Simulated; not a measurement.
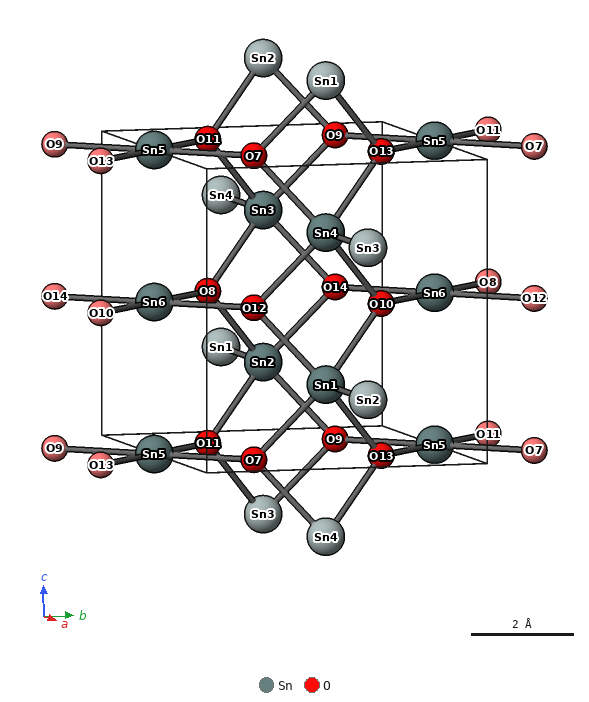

Figure 1. The input geometry (ball-and-stick view of the cell of the calculation, seen slightly off an axis; neighbours outside the cell are drawn fainter; atoms are numbered from 1 in the order of the input).

**Run report: Sn3O4, geometry relaxation (part 1 of 3)**

System: Sn3O4 (Pmmm, 14 atoms in the cell).
Method: DFT PBEsol, scalar-relativistic, plane waves, PAW, no spin polarisation.

The structure derives from a Materials Project entry. It belongs to a series of runs on one base structure; here: cell and atoms relaxed tightly for response. Figures and captions count atoms from 1; the log counts them from 0 in places.

Input file:
```yaml
crystal:
  lattice:
    - [7.0970432394, 0.0, 0.0071756913]
    - [0.0, 5.7740157579, 0.0]
    - [-0.0062641755, 0.0, 6.0260773312]
  atoms:
    - { symbol: Sn, position: [0.7989959671, 0.4999997734, 0.2500091489] }
    - { symbol: Sn, position: [0.2010040329, 0.4999997734, 0.2499908511] }
    - { symbol: Sn, position: [0.2010040329, 0.5000002266, 0.7499908511] }
    - { symbol: Sn, position: [0.7989959671, 0.5000002266, 0.7500091489] }
    - { symbol: Sn, position: [0.5, 0.0, 0.0] }
    - { symbol: Sn, position: [0.5, 0.0, 0.5] }
    - { symbol: O, position: [0.7196606485, 0.2730094596, 1.0000067344] }
    - { symbol: O, position: [0.2803393515, 0.2730094596, 0.4999932656] }
    - { symbol: O, position: [0.2803393515, 0.7269905404, -6.7344e-06] }
    - { symbol: O, position: [0.7196606485, 0.7269905404, 0.5000067344] }
    - { symbol: O, position: [0.2803415402, 0.2730112172, -6.5823e-06] }
    - { symbol: O, position: [0.7196584598, 0.2730112172, 0.5000065823] }
    - { symbol: O, position: [0.7196584598, 0.7269887828, 1.0000065823] }
    - { symbol: O, position: [0.2803415402, 0.7269887828, 0.4999934177] }
basis:
  ecutwfc: 420
kpoints:
  mp_grid: { grid: [6, 6, 6] }
hamiltonian:
  xc: pbesol
scf:
  occupations: { method: fermi_dirac, width: 0.15 }
output:
  forces: true
  stress: true
  eigenvalues: true
relax:
  adjacent_minimum: "off"
  f_tol: 0.001
  max_steps: 60
  cell: { stress_tol: 0.01 }
```

Run on 4 threads of Arm Neoverse V2, 24 GiB of memory available, shared host.

Launch command:
```bash
dft run input.yaml --threads 4 --pin off --max-ram 12288MiB --backend cpu --events-out ev --progress --plain --runs-dir out
```

Log:
```
Warning: the atoms were moved onto the symmetric positions of the space group found under crystal.symmetry.tolerance 1.0e-5 (fractional; no operation is sought that the atoms, as they stand in a round, miss by more than twice it, and no atom is moved by as much as it), and the run uses the moved positions. Before a round's move an operation carried an atom to 1.86e-5 Å from where it should land, the largest such distance. Atom 6 (counting from 0) moved farthest, by 9.29e-6 Å; the longest move in fractions of the cell, of whichever atom, is 0.14 of the tolerance, in 1 round. To run the atoms as typed, lower crystal.symmetry.tolerance until the operations that they miss are no longer found, or set crystal.symmetry.detect: false (a key that needs symmetry detection or time reversal refuses this as the deck is read). The positions used, in the order of the run's atom list: position: [0.7989959671, 0.5, 0.2500091489]; position: [0.2010040329, 0.5, 0.2499908511]; position: [0.2010040329, 0.5, 0.7499908511]; position: [0.7989959671, 0.5, 0.7500091489]; position: [0.5, 0.0, 0.0]; position: [0.5, 0.0, 0.5]; position: [0.7196595541499999, 0.2730103384, 1.00000665835]; position: [0.28034044585, 0.2730103384, 0.49999334165000003]; position: [0.28034044585, 0.7269896616, -6.658349999992746e-6]; position: [0.7196595541499999, 0.7269896616, 0.50000665835]; position: [0.28034044585, 0.2730103384, -6.658350000032036e-6]; position: [0.7196595541499999, 0.2730103384, 0.50000665835]; position: [0.7196595541499999, 0.7269896616, 1.00000665835]; position: [0.28034044585, 0.7269896616, 0.49999334165000003];
Warning: 8 symmetry operations that the atoms keep within the bar at which the run's group was sought (crystal.symmetry.tolerance 1.0e-5, or twice it) were not taken beside the 8 unitary ones that the detection took (of a slab, those that keep its plane). If the more symmetric cell is meant, write the vectors of crystal.lattice to more decimals, or, with the positions in fractional coordinates, give it by lengths and angles (which lays the cell in the standard orientation, to which the deck's other Cartesian keys then refer), with the lengths that are meant to be equal typed equal, the angles likewise, and each angle that the symmetry fixes typed at its exact value (of a frozen-density pass: in the run whose state it reads). The detection then takes those 8 too, where the atoms keep them as a group. The lattice (crystal.lattice as typed, or as saved on a frozen-density pass laid at its state's geometry) misses each of them by more than the tolerance, the farthest off changing a squared length by the fraction 5.7e-5. The run does not impose them: its cell is that one, or, where this deck is also told that its lattice was moved onto its group, that cell laid onto the operations that were taken. If the cell is strained on purpose, what lies past the tolerance is rightly left out.
band count auto-derived: 82 (N_el = 132.0; filled up to band 66; 80 by the electrons, moments and atoms)
Engine: dft, aarch64-unknown-linux-gnu
Pseudopotentials: kind: paw
Pseudopotential: Sn, paw, valence charge 14, recommended cutoff 420 eV (normal), Sn.paw
Pseudopotential: O, paw, valence charge 6, recommended cutoff 420 eV (normal), O.paw
Functional definition: PBEsol
  exchange = pbesol_x
  correlation = pbesol_c
Crystal: 14 atoms, lattice volume = 246.940 Å³
Basis set: ecut = 420 eV, 4849 PW (Γ), exchange–correlation on 96×80×90 points (8 copies of the dense FFT grid, shifted against one another)
Bands: 82, of which v1, the nominal top of the filled ones, is band 66 counted from 1 (65 counted from 0)
Symmetry: 8 space group operations
Space group: P2/m (ITA 10), of the structure as read, at distance tolerance 6.3e-5 Å
k-points: 80 of 216
Non-local potential: Sn, projectors of the file, l = 0: 2, l = 1: 2, l = 2: 2, l = 3: 2
Non-local potential: O, projectors of the file, l = 0: 2, l = 1: 2, l = 2: 1
PAW form: soft (Blöchl's): semilocal exchange-correlation on the pseudo side does not see the compensation charge
PAW frozen core: Sn, regenerated for the run's functional, and the local potential with it (the file was generated under x = pbe(κ = 0.804, μ = 0.2195149727645171), c = pbe(β = 0.06672455060314922))
PAW frozen core: O, regenerated for the run's functional, and the local potential with it (the file was generated under x = pbe(κ = 0.804, μ = 0.2195149727645171), c = pbe(β = 0.06672455060314922))
PAW one-centre angular grid: Sn, 590 points (default); XC on 64 Gauss nodes
PAW one-centre angular grid: O, 110 points (default); XC on 64 Gauss nodes
Initial density: superposition of atomic densities (neutral atoms: chi_scale 0, normalization atom), corrected by the library's trained network
Initial wavefunctions: pseudopotential atomic-orbital guess
Functional: x = pbesol(κ = 0.804, μ = 0.12345679012345678), c = pbesol(β = 0.046)
SCF iter   1: F=—  HF=-40182.190374 eV  |F-HF|=—  |Δ(HF+E_count)|=         —  Δρ=1.33e-2  dr2=4.15e-1  ethr=1.77e-3  ⟨swp⟩=6.4  Hψ=27049  notcnv=0  defer=22
preconditioner: auto → none  [metal: Δε(μ)=0.093 eV  Ē_g=18.360 eV  σ=0.150 eV  W_gap=0.15  n_scr=64 (ndim 8)  ℏωp=27.1 eV  f_vac=0.158  D(μ)=0.57/eV (n_scr^D=0)  sad-step TF]
SCF iter   2: F=—  HF=-40182.099599 eV  |F-HF|=—  |Δ(HF+E_count)|=   9.08e-2  Δρ=2.79e-3  dr2=3.67e-2  ethr=3.14e-4  ⟨swp⟩=2.0  Hψ=10274  notcnv=0  defer=215
SCF iter   3: F=—  HF=-40182.092168 eV  |F-HF|=—  |Δ(HF+E_count)|=   7.43e-3  Δρ=1.11e-3  dr2=9.69e-3  ethr=2.78e-5  ⟨swp⟩=2.0  Hψ=8602  notcnv=0  defer=215
SCF iter   4: F=—  HF=-40182.090437 eV  |F-HF|=—  |Δ(HF+E_count)|=   1.73e-3  Δρ=6.64e-4  dr2=1.56e-3  ethr=7.34e-6  ⟨swp⟩=2.9  Hψ=12477  notcnv=0  defer=218
SCF iter   5: F=—  HF=-40182.090373 eV  |F-HF|=—  |Δ(HF+E_count)|=   6.41e-5  Δρ=3.03e-4  dr2=2.53e-4  ethr=1.18e-6  ⟨swp⟩=2.3  Hψ=9065  notcnv=0  defer=222
SCF iter   6: F=—  HF=-40182.090407 eV  |F-HF|=—  |Δ(HF+E_count)|=   3.40e-5  Δρ=7.06e-5  dr2=1.42e-5  ethr=1.92e-7  ⟨swp⟩=2.0  Hψ=8376  notcnv=0  defer=222
SCF iter   7: F=—  HF=-40182.090434 eV  |F-HF|=—  |Δ(HF+E_count)|=   2.73e-5  Δρ=1.40e-5  dr2=4.31e-7  ethr=1.07e-8  ⟨swp⟩=3.0  Hψ=13071  notcnv=0  defer=252
SCF iter   8: F=-40182.090435 eV  HF=-40182.090435 eV  |F-HF|=1.22e-8  |Δ(HF+E_count)|=   4.35e-7  Δρ=2.25e-6  dr2=8.61e-9  ethr=7.58e-11  ⟨swp⟩=11.9  Hψ=28506  notcnv=0
SCF 1 converged in 8 iterations: F = -40182.090435 eV  dr2 = 8.61e-9
  greatest PAW one-centre occupation: 0.996 electrons in one spin orbital (limit 2), on the Sn atom at site 3 (counted from 0), in its partial waves of l = 2
relax step   1: F+E_penalty+E_count = -40182.09043471 eV  Δ(F+E_penalty+E_count) = +0.000e0 eV  max|allowed force component| = 1.785e-2 eV/Å  Δτ_max = 0.0000 Å  P = +0.091 GPa  Ω = 246.940 Å³  (8 SCF iters, dr2 threshold 1.00e-7 eV, accepted)
Crystal: 14 atoms, lattice volume = 247.258 Å³
Initial density: handed on by an earlier stage of this run
Initial wavefunctions: those handed on with the density
iter 1 solved again at ethr=7.84e-8 eV; its pass at ethr=3.10e-3 eV (dr2=1.04e-4 eV) is discarded
SCF iter   1: F=—  HF=-40182.089392 eV  |F-HF|=—  |Δ(HF+E_count)|=         —  Δρ=3.88e-4  dr2=1.02e-4  ethr=7.84e-8  ⟨swp⟩=3.0  Hψ=29140  notcnv=0
preconditioner: auto → none  [metal: Δε(μ)=0.074 eV  Ē_g=18.413 eV  σ=0.150 eV  W_gap=0.12  n_scr=64 (ndim 8)  ℏωp=27.1 eV  f_vac=0.161  D(μ)=0.54/eV (n_scr^D=0)]
SCF iter   2: F=—  HF=-40182.089401 eV  |F-HF|=—  |Δ(HF+E_count)|=   8.97e-6  Δρ=1.63e-4  dr2=1.75e-5  ethr=7.74e-8  ⟨swp⟩=3.0  Hψ=12735  notcnv=0
SCF iter   3: F=—  HF=-40182.089404 eV  |F-HF|=—  |Δ(HF+E_count)|=   2.97e-6  Δρ=5.37e-5  dr2=1.36e-5  ethr=1.33e-8  ⟨swp⟩=2.0  Hψ=11662  notcnv=0
SCF iter   4: F=—  HF=-40182.089401 eV  |F-HF|=—  |Δ(HF+E_count)|=   3.16e-6  Δρ=1.97e-5  dr2=3.03e-7  ethr=1.03e-8  ⟨swp⟩=2.9  Hψ=12297  notcnv=0
SCF iter   5: F=-40182.089401 eV  HF=-40182.089401 eV  |F-HF|=8.38e-8  |Δ(HF+E_count)|=   1.22e-7  Δρ=8.10e-6  dr2=1.14e-7  ethr=8.75e-11  ⟨swp⟩=7.7  Hψ=27316  notcnv=0
SCF 2 converged in 5 iterations: F = -40182.089401 eV  dr2 = 1.14e-7
relax step   2: F+E_penalty+E_count = -40182.08940120 eV  Δ(F+E_penalty+E_count) = +1.034e-3 eV  max|allowed force component| = 1.579e-2 eV/Å  Δτ_max = 0.0031 Å  P = -0.031 GPa  Ω = 247.258 Å³  energy of the carried Pulay correction = -1.052e-3 eV  (5 SCF iters, dr2 threshold 1.16e-7 eV, accepted)
Crystal: 14 atoms, lattice volume = 247.120 Å³
iter 1 solved again at ethr=1.54e-8 eV; its pass at ethr=3.10e-3 eV (dr2=2.03e-5 eV) is discarded
SCF iter   1: F=—  HF=-40182.089985 eV  |F-HF|=—  |Δ(HF+E_count)|=         —  Δρ=1.74e-4  dr2=2.25e-5  ethr=1.54e-8  ⟨swp⟩=3.0  Hψ=29729  notcnv=0
preconditioner: auto → none  [metal: Δε(μ)=0.073 eV  Ē_g=18.417 eV  σ=0.150 eV  W_gap=0.12  n_scr=64 (ndim 8)  ℏωp=27.1 eV  f_vac=0.161  D(μ)=0.54/eV (n_scr^D=0)]
SCF iter   2: F=—  HF=-40182.090011 eV  |F-HF|=—  |Δ(HF+E_count)|=   2.67e-5  Δρ=7.51e-5  dr2=5.68e-6  ethr=1.54e-8  ⟨swp⟩=2.0  Hψ=11629  notcnv=0
SCF iter   3: F=—  HF=-40182.090011 eV  |F-HF|=—  |Δ(HF+E_count)|=   1.07e-7  Δρ=3.92e-5  dr2=3.00e-6  ethr=4.31e-9  ⟨swp⟩=2.3  Hψ=11698  notcnv=0
SCF iter   4: F=—  HF=-40182.090011 eV  |F-HF|=—  |Δ(HF+E_count)|=   5.53e-7  Δρ=8.90e-6  dr2=5.56e-8  ethr=2.27e-9  ⟨swp⟩=2.0  Hψ=8507  notcnv=0
SCF iter   5: F=-40182.090011 eV  HF=-40182.090011 eV  |F-HF|=1.84e-8  |Δ(HF+E_count)|=   2.35e-8  Δρ=3.47e-6  dr2=2.51e-8  ethr=3.99e-11  ⟨swp⟩=7.0  Hψ=25393  notcnv=0
SCF 3 converged in 5 iterations: F = -40182.090011 eV  dr2 = 2.51e-8
relax step   3: F+E_penalty+E_count = -40182.09001081 eV  Δ(F+E_penalty+E_count) = -6.096e-4 eV  max|allowed force component| = 3.397e-3 eV/Å  Δτ_max = 0.0014 Å  P = +0.009 GPa  Ω = 247.120 Å³  energy of the carried Pulay correction = -5.962e-4 eV  (5 SCF iters, dr2 threshold 5.27e-8 eV, accepted)
Crystal: 14 atoms, lattice volume = 247.132 Å³
iter 1 solved again at ethr=6.48e-10 eV; its pass at ethr=3.10e-3 eV (dr2=8.56e-7 eV) is discarded
SCF iter   1: F=—  HF=-40182.089942 eV  |F-HF|=—  |Δ(HF+E_count)|=         —  Δρ=2.63e-5  dr2=8.62e-7  ethr=6.48e-10  ⟨swp⟩=3.0  Hψ=28015  notcnv=0
preconditioner: auto → none  [metal: Δε(μ)=0.074 eV  Ē_g=18.416 eV  σ=0.150 eV  W_gap=0.12  n_scr=64 (ndim 8)  ℏωp=27.1 eV  f_vac=0.161  D(μ)=0.54/eV (n_scr^D=0)]
SCF iter   2: F=—  HF=-40182.089973 eV  |F-HF|=—  |Δ(HF+E_count)|=   3.12e-5  Δρ=1.25e-5  dr2=2.21e-7  ethr=6.48e-10  ⟨swp⟩=2.0  Hψ=11842  notcnv=0
SCF iter   3: F=—  HF=-40182.089973 eV  |F-HF|=—  |Δ(HF+E_count)|=   3.97e-8  Δρ=6.60e-6  dr2=3.23e-8  ethr=1.67e-10  ⟨swp⟩=2.0  Hψ=8826  notcnv=0
SCF iter   4: F=—  HF=-40182.089973 eV  |F-HF|=—  |Δ(HF+E_count)|=   1.35e-9  Δρ=2.55e-6  dr2=5.74e-9  ethr=2.45e-11  ⟨swp⟩=2.0  Hψ=8452  notcnv=0
SCF iter   5: F=-40182.089973 eV  HF=-40182.089973 eV  |F-HF|=2.76e-10  |Δ(HF+E_count)|=  7.28e-11  Δρ=6.06e-7  dr2=5.99e-10  ethr=1.00e-12  ⟨swp⟩=4.0  Hψ=26591  notcnv=0
SCF 4 converged in 5 iterations: F = -40182.089973 eV  dr2 = 5.99e-10
relax step   4: F+E_penalty+E_count = -40182.08997301 eV  Δ(F+E_penalty+E_count) = +3.780e-5 eV  max|allowed force component| = 1.217e-3 eV/Å  Δτ_max = 0.0002 Å  P = +0.002 GPa  Ω = 247.132 Å³  energy of the carried Pulay correction = -6.366e-4 eV  (5 SCF iters, dr2 threshold 7.21e-10 eV, accepted)
Crystal: 14 atoms, lattice volume = 247.127 Å³
iter 1 solved again at ethr=2.00e-10 eV; its pass at ethr=3.10e-3 eV (dr2=2.64e-7 eV) is discarded
SCF iter   1: F=—  HF=-40182.089959 eV  |F-HF|=—  |Δ(HF+E_count)|=         —  Δρ=1.37e-5  dr2=2.61e-7  ethr=2.00e-10  ⟨swp⟩=3.0  Hψ=32559  notcnv=0
SCF iter   2: F=—  HF=-40182.089991 eV  |F-HF|=—  |Δ(HF+E_count)|=   3.16e-5  Δρ=7.43e-6  dr2=1.13e-7  ethr=1.98e-10  ⟨swp⟩=2.0  Hψ=11846  notcnv=0
SCF iter   3: F=—  HF=-40182.089991 eV  |F-HF|=—  |Δ(HF+E_count)|=   2.52e-8  Δρ=3.36e-6  dr2=7.93e-9  ethr=8.58e-11  ⟨swp⟩=2.0  Hψ=8790  notcnv=0
SCF iter   4: F=—  HF=-40182.089991 eV  |F-HF|=—  |Δ(HF+E_count)|=  6.18e-10  Δρ=1.02e-6  dr2=1.01e-9  ethr=6.01e-12  ⟨swp⟩=2.0  Hψ=8759  notcnv=0
SCF iter   5: F=-40182.089991 eV  HF=-40182.089991 eV  |F-HF|=5.09e-11  |Δ(HF+E_count)|=  1.38e-10  Δρ=2.15e-7  dr2=8.37e-11  ethr=1.00e-12  ⟨swp⟩=4.0  Hψ=26979  notcnv=0
SCF 5 converged in 5 iterations: F = -40182.089991 eV  dr2 = 8.37e-11
relax step   5: F+E_penalty+E_count = -40182.08999060 eV  Δ(F+E_penalty+E_count) = -1.759e-5 eV  max|allowed force component| = 1.148e-3 eV/Å  Δτ_max = 0.0001 Å  P = -0.001 GPa  Ω = 247.127 Å³  energy of the carried Pulay correction = -6.192e-4 eV  (5 SCF iters, dr2 threshold 9.25e-11 eV, accepted)
Crystal: 14 atoms, lattice volume = 247.130 Å³
iter 1 solved again at ethr=3.03e-11 eV; its pass at ethr=3.10e-3 eV (dr2=4.00e-8 eV) is discarded
```

Cost: the PBEsol cell relaxation behind this (14 atoms in its input) took 4.4 min on 4 threads of Arm Neoverse V2. The machine was shared, so the time is rough. The program was a development build.
